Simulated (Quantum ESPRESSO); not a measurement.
Relaxation of cell and atoms, with input and output: ZrO2 (part 1 of 2)

- system: ZrO2 (P2₁/c, 12 atoms in the cell)
- method: Kohn-Sham DFT of a periodic cell, PBE with D3, PseudoDojo 0.4.1 SR PBE standard, no spin polarisation (Quantum ESPRESSO 7.5)

The structure derives from an entry of the Crystallography Open Database.

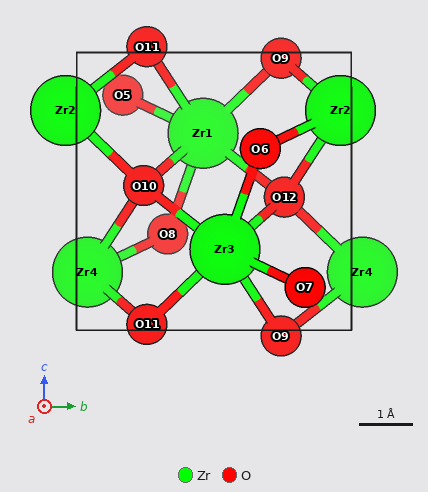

**Figure 1.** The structure as given in the input (ball-and-stick view of the cell of the calculation, along the a axis; atoms are numbered from 1 in the order of the input). Near neighbours in the crystal (not all of them lie inside the picture): Zr has 7 O at 2.05 to 2.27 Å; O has 3 Zr at 2.05 to 2.16 Å; O has 4 Zr at 2.15 to 2.27 Å.

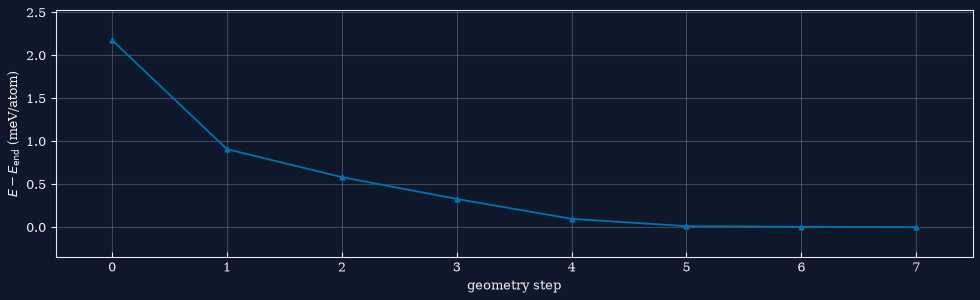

**Figure 2.** Progress of the relaxation, step by step (steps are counted from 0).

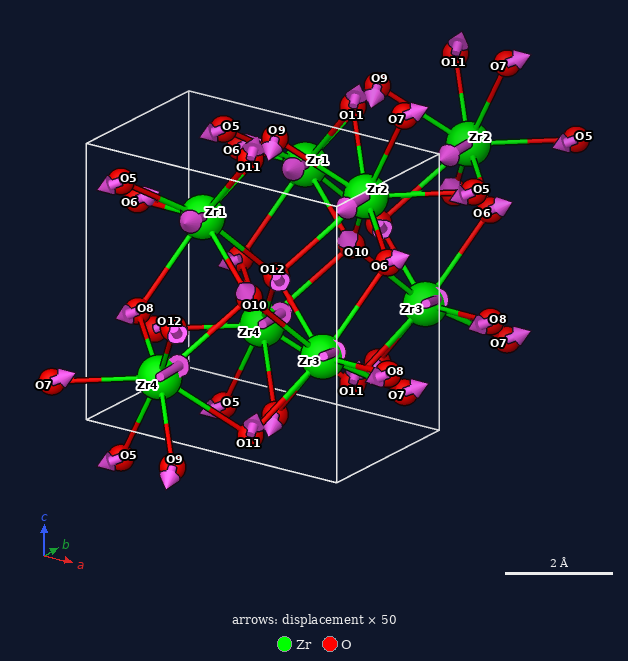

**Figure 3.** The starting structure with the displacements (without the part carried along by the change of the cell) as pink arrows, magnified 50 times (ball-and-stick view of the cell of the calculation, repeated 1 × 2 × 1, with bonded neighbours outside it, seen slightly off an axis). The largest moves relative to the cell, 0.024 Å, are those of Zr1, Zr2, Zr3 and Zr4. By element the largest moves are Zr 0.024 Å, O 0.011 Å. The drawn cell changes as follows: a 5.149 → 5.161 Å (+0.2 %), b 5.202 → 5.235 Å (+0.6 %), c 5.323 → 5.345 Å (+0.4 %), β 99.2° → 99.7°; the volume changes by +1.1 %. Among the contacts that change: Zr1–O12 2.236 → 2.279 Å, Zr1–O11 2.267 → 2.253 Å, Zr1–O6 2.064 → 2.074 Å, Zr1–O9 2.152 → 2.162 Å. The space group stays P2_1/c (No. 14). After 7 geometry steps the energy has fallen by 2.2 meV per atom. Largest force component: 0.17 eV/Å at the start, 0.0099 eV/Å at the end. (Atoms are counted from 1 in the order of the input.)

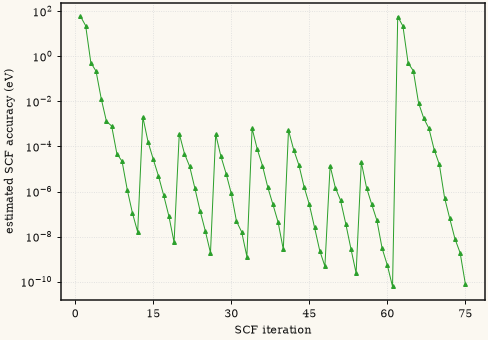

**Figure 4.** Convergence of the self-consistent field: estimated SCF accuracy against the iteration. The field takes 75 iterations in all.

The input that produced these results follows, with the program's output.

## Input file
```
&CONTROL
  calculation = 'vc-relax'
  prefix = 'pwscf'
  outdir = './tmp'
  pseudo_dir = './pseudo'
  tprnfor = .true.
  tstress = .true.
  disk_io = 'low'
  nstep = 40
  forc_conv_thr = 0.0004
  etot_conv_thr = 1d-05
/
&SYSTEM
  ibrav = 0
  nat = 12
  ntyp = 2
  ecutwfc = 84
  nbnd = 62
  occupations = 'smearing'
  smearing = 'fd'
  degauss = 0.00367493
  vdw_corr = 'grimme-d3'
  dftd3_version = 3
/
&ELECTRONS
  conv_thr = 2.4d-09
  electron_maxstep = 120
  mixing_beta = 0.5
/
&IONS
  ion_dynamics = 'bfgs'
/
&CELL
  cell_dynamics = 'bfgs'
  press = 0
  press_conv_thr = 0.3
/
ATOMIC_SPECIES
Zr    91.2240 Zr.upf
O     15.9990 O.upf
CELL_PARAMETERS angstrom
   5.1487000000    0.0000000000    0.0000000000
   0.0000000000    5.2023000000    0.0000000000
  -0.8477618041    0.0000000000    5.2551587544
ATOMIC_POSITIONS crystal
Zr     0.2762000000    0.4603000000    0.7090000000
Zr     0.7238000000    0.9603000000    0.7910000000
Zr     0.7238000000    0.5397000000    0.2910000000
Zr     0.2762000000    0.0397000000    0.2090000000
O      0.0694000000    0.1685000000    0.8463000000
O      0.9306000000    0.6685000000    0.6537000000
O      0.9306000000    0.8315000000    0.1537000000
O      0.0694000000    0.3315000000    0.3463000000
O      0.4490000000    0.7441000000    0.9792000000
O      0.5510000000    0.2441000000    0.5208000000
O      0.5510000000    0.2559000000    0.0208000000
O      0.4490000000    0.7559000000    0.4792000000
K_POINTS automatic
3 3 3 0 0 0
```

Launch command:
```bash
OMP_NUM_THREADS=1 pw.x -in pw.in > pw.out
```

## Output
```
This program is part of the open-source Quantum ESPRESSO suite
     for quantum simulation of materials; please cite
         "P. Giannozzi et al., J. Phys.:Condens. Matter 21 395502 (2009);
         "P. Giannozzi et al., J. Phys.:Condens. Matter 29 465901 (2017);
         "P. Giannozzi et al., J. Chem. Phys. 152 154105 (2020);
          URL
     in publications or presentations arising from this work. More details at

     Message from routine setup:
     using ibrav=0 with symmetry is DISCOURAGED, use correct ibrav instead

     G-vector sticks info
     --------------------
     sticks:   dense  smooth     PW     G-vecs:    dense   smooth      PW
     Sum        2557    2557    689                98819    98819   14015

     Using Slab Decomposition

     bravais-lattice index     =            0
     lattice parameter (alat)  =       9.7296  a.u.
     unit-cell volume          =     949.8946 (a.u.)^3
     number of atoms/cell      =           12
     number of atomic types    =            2
     number of electrons       =        96.00
     number of Kohn-Sham states=           62
     kinetic-energy cutoff     =      84.0000  Ry
     charge density cutoff     =     336.0000  Ry
     scf convergence threshold =      2.4E-09
     mixing beta               =       0.5000
     number of iterations used =            8  plain     mixing
     energy convergence thresh.=      1.0E-05
     force convergence thresh. =      4.0E-04
     press convergence thresh. =      3.0E-01
     Exchange-correlation= PBE
                           (   1   4   3   4   0   0   0)
     nstep                     =           40

     celldm(1)=   9.729633  celldm(2)=   0.000000  celldm(3)=   0.000000
     celldm(4)=   0.000000  celldm(5)=   0.000000  celldm(6)=   0.000000

     crystal axes: (cart. coord. in units of alat)
               a(1) = (   1.000000   0.000000   0.000000 )
               a(2) = (   0.000000   1.010410   0.000000 )
               a(3) = (  -0.164656   0.000000   1.020677 )

     reciprocal axes: (cart. coord. in units 2 pi/alat)
               b(1) = (  1.000000 -0.000000  0.161320 )
               b(2) = (  0.000000  0.989697 -0.000000 )
               b(3) = (  0.000000  0.000000  0.979742 )

     PseudoPot. # 1 for Zr read from file:
     Zr.upf
     Pseudo is Norm-conserving + core correction, Zval = 12.0
     Generated using ONCVPSP code by D. R. Hamann
     Using radial grid of 1622 points,  6 beta functions with:
                l(1) =   0
                l(2) =   0
                l(3) =   1
                l(4) =   1
                l(5) =   2
                l(6) =   2

     PseudoPot. # 2 for O  read from file:
     O.upf
     Pseudo is Norm-conserving + core correction, Zval =  6.0
     Generated using ONCVPSP code by D. R. Hamann
     Using radial grid of  936 points,  5 beta functions with:
                l(1) =   0
                l(2) =   0
                l(3) =   1
                l(4) =   1
                l(5) =   2

     atomic species   valence    mass     pseudopotential
     Zr               12.00    91.22400     Zr( 1.00)
     O                 6.00    15.99900     O ( 1.00)

      4 Sym. Ops., with inversion, found ( 2 have fractional translation)

   Cartesian axes

     site n.     atom                  positions (alat units)
         1        Zr     tau(   1) = (   0.1594592   0.4650919   0.7236599  )
         2        Zr     tau(   2) = (   0.5935575   0.9702971   0.8073554  )
         3        Zr     tau(   3) = (   0.6758852   0.5453185   0.2970170  )
         4        Zr     tau(   4) = (   0.2417870   0.0401133   0.2133215  )
         5        O      tau(   5) = (  -0.0699480   0.1702542   0.8637988  )
         6        O      tau(   6) = (   0.8229647   0.6754593   0.6672164  )
         7        O      tau(   7) = (   0.9052924   0.8401562   0.1568780  )
         8        O      tau(   8) = (   0.0123798   0.3349510   0.3534604  )
         9        O      tau(   9) = (   0.2877693   0.7518464   0.9994467  )
        10        O      tau(  10) = (   0.4652474   0.2466412   0.5315685  )
        11        O      tau(  11) = (   0.5475752   0.2585640   0.0212301  )
        12        O      tau(  12) = (   0.3700971   0.7637692   0.4891083  )

     --------------------------------------------
     DFT-D3 Dispersion Correction (3-body terms):
     --------------------------------------------
       Reference C6 values for interpolation:

         atom   Coordination number   C6
         O          0.000            31.01
         O          0.993            25.63
         O          1.989            20.74
         Zr         0.000          3645.44
         Zr         1.935          1137.36
         Zr         3.911           917.38

       Values used:

         atom   Coordination number  R0_AB[au]  C6      C8
         Zr        13.441            3.836    917.38 152111.45
         Zr        13.441            3.836    917.38 152111.45
         Zr        13.441            3.836    917.38 152111.45
         Zr        13.441            3.836    917.38 152111.45
         O          3.066            2.345     20.74    418.58
         O          3.066            2.345     20.74    418.58
         O          3.066            2.345     20.74    418.58
         O          3.066            2.345     20.74    418.58
         O          3.941            2.345     20.74    418.58
         O          3.941            2.345     20.74    418.58
         O          3.941            2.345     20.74    418.58
         O          3.941            2.345     20.74    418.58

         Molecular C6 ( Ry / a.u.^6 ) =     23991.36

     number of k points=    10  Fermi-Dirac smearing, width (Ry)=  0.0037
                       cart. coord. in units 2pi/alat
        k(    1) = (   0.0000000   0.0000000   0.0000000), wk =   0.0740741
        k(    2) = (   0.0000000   0.0000000   0.3265807), wk =   0.1481481
        k(    3) = (   0.0000000   0.3298990   0.0000000), wk =   0.1481481
        k(    4) = (   0.0000000   0.3298990   0.3265807), wk =   0.2962963
        k(    5) = (   0.3333333   0.0000000   0.0537733), wk =   0.1481481
        k(    6) = (   0.3333333   0.0000000   0.3803540), wk =   0.1481481
        k(    7) = (   0.3333333   0.0000000  -0.2728074), wk =   0.1481481
        k(    8) = (   0.3333333   0.3298990   0.0537733), wk =   0.2962963
        k(    9) = (   0.3333333   0.3298990   0.3803540), wk =   0.2962963
        k(   10) = (   0.3333333   0.3298990  -0.2728074), wk =   0.2962963

     Dense  grid:    98819 G-vectors     FFT dimensions: (  60,  60,  60)

     Initial potential from superposition of free atoms

     starting charge      95.9905, renormalised to      96.0000
     Starting wfcs are   72 randomized atomic wfcs

     Self-consistent Calculation

     iteration #  1     ecut=    84.00 Ry     beta= 0.50
     Davidson diagonalization with overlap
     ethr =  1.00E-02,  avg # of iterations =  2.0

     total energy              =    -669.84732497 Ry
     estimated scf accuracy    <       4.43657438 Ry

     iteration #  2     ecut=    84.00 Ry     beta= 0.50
     Davidson diagonalization with overlap
     ethr =  4.62E-03,  avg # of iterations =  3.1

     total energy              =    -671.12618808 Ry
     estimated scf accuracy    <       1.70735916 Ry

     iteration #  3     ecut=    84.00 Ry     beta= 0.50
     Davidson diagonalization with overlap
     ethr =  1.78E-03,  avg # of iterations =  2.0

     total energy              =    -671.44732169 Ry
     estimated scf accuracy    <       0.03835565 Ry

     iteration #  4     ecut=    84.00 Ry     beta= 0.50
     Davidson diagonalization with overlap
     ethr =  4.00E-05,  avg # of iterations =  7.5

     total energy              =    -671.45763541 Ry
     estimated scf accuracy    <       0.01598801 Ry

     iteration #  5     ecut=    84.00 Ry     beta= 0.50
     Davidson diagonalization with overlap
     ethr =  1.67E-05,  avg # of iterations =  3.4

     total energy              =    -671.45981871 Ry
     estimated scf accuracy    <       0.00097291 Ry

     iteration #  6     ecut=    84.00 Ry     beta= 0.50
     Davidson diagonalization with overlap
     ethr =  1.01E-06,  avg # of iterations =  8.2

     total energy              =    -671.46004241 Ry
     estimated scf accuracy    <       0.00009854 Ry

     iteration #  7     ecut=    84.00 Ry     beta= 0.50
     Davidson diagonalization with overlap
     ethr =  1.03E-07,  avg # of iterations =  3.4

     total energy              =    -671.46007199 Ry
     estimated scf accuracy    <       0.00005955 Ry

     iteration #  8     ecut=    84.00 Ry     beta= 0.50
     Davidson diagonalization with overlap
     ethr =  6.20E-08,  avg # of iterations =  2.0

     total energy              =    -671.46007796 Ry
     estimated scf accuracy    <       0.00000351 Ry

     iteration #  9     ecut=    84.00 Ry     beta= 0.50
     Davidson diagonalization with overlap
     ethr =  3.66E-09,  avg # of iterations =  4.2

     total energy              =    -671.46007948 Ry
     estimated scf accuracy    <       0.00000164 Ry
```

The PBE+D3 cell relaxation behind this (12 atoms in its input) took 23 min of wall time on one thread of Arm Neoverse V1. The host was shared with other jobs.
